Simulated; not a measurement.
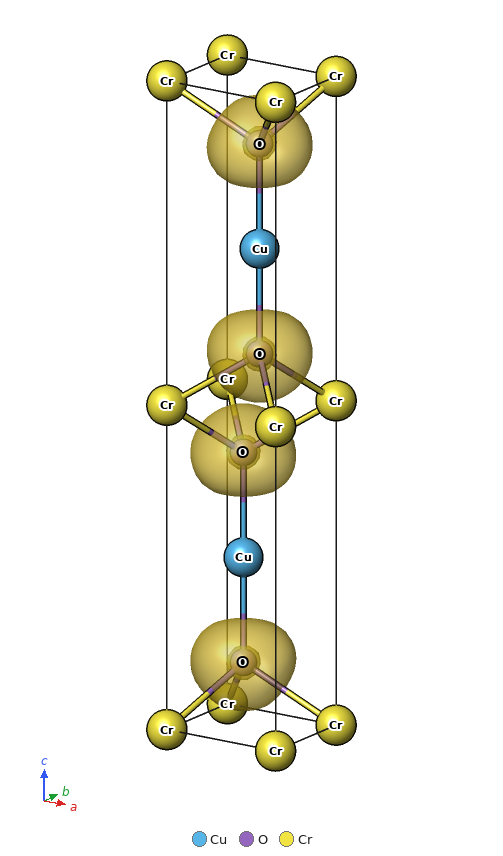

CrCuO2. Isosurface of the ELF at 0.6 (yellow), seen slightly off an axis. Only the valence region is drawn (cores and ρ < 0.01 e/Å³ removed). Sticks mark near contacts.

Space group P6₃/mmc; computed pressure about 6 GPa in this cell; Hubbard U of 1.91 eV on Cr d and 2.93 eV on Cu d only; spin-polarised.

These are results of DFT, PAW plane waves, PBE+U, not measurements.

Core electrons are frozen (PAW), and the valence fields are smoothed inside the atomic spheres.

Describe the localisation domains.

The ELF exceeds this value in four regions wrapped around O (the valence shell of each), counted in one cell of 8 atoms. Regions shared between cells count once. Along the contacts the grid gives the following. Cu–O (1.85 Å): the ELF peaks at about 0.85 in the valence shell of O, 0.6 Å from its nucleus, and is about 0.25 at the midpoint; no localised pair shows between them. Cr–O (1.99 Å): the ELF peaks at about 0.85 in the valence shell of O, 0.6 Å from its nucleus, and is about 0.20 at the midpoint; no localised pair shows between them.

How are the moments arranged in this solution?

Antiferromagnetic in this solution, which needn't be the ground state, with nearest magnetic neighbours parallel and the sign changing further off; site moments Cr: +2.4 μB and −2.4 μB in one cell of 8 atoms.

Time and hardware: the run behind this (8 atoms in its input) needed 2.1 min of wall time on one thread of AMD EPYC 9R45 (Zen 5). Command: `dft run input.yaml --threads 1 --pin off --max-ram 2560MiB --backend cpu --events-out ev --progress --plain --runs-dir out`. The host was shared, and the program was a development build.
